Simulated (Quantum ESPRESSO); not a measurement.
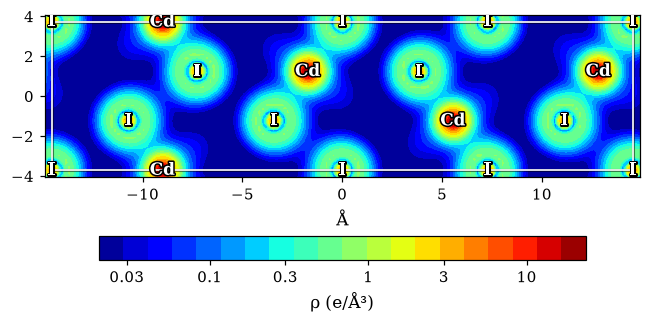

Figure. CdI₂. Valence charge density (pseudo) on the (110) plane of the conventional cell.

Space group P-3m1; a structure from a database of computed crystals, not necessarily the ambient phase.

Level of theory: Quantum ESPRESSO Kohn-Sham DFT of a periodic cell, PBE, SSSP 1.3 efficiency PBE in Quantum ESPRESSO 7.5.

Core electrons are replaced by pseudopotentials, and the valence fields are smoothed inside the atomic spheres.

**Interpret the plot.**

- The plane passes through I and Cd nuclei.
- Cd–I (3.01 Å): ρ at the midpoint is about 0.25 e/Å³.
- Between the atoms the lowest density in this plane is 0.003 e/Å³.

**Metal or insulator at this level of theory?**

It is gapped, with a Kohn–Sham gap of 2.4 eV on the k-point mesh (the band edges may lie off the mesh, which would make the gap smaller).

The PBE single point behind this (12 atoms in its input) needed 4.9 min of wall time on 2 MPI ranks of Arm Neoverse V1. The host was shared with other jobs.
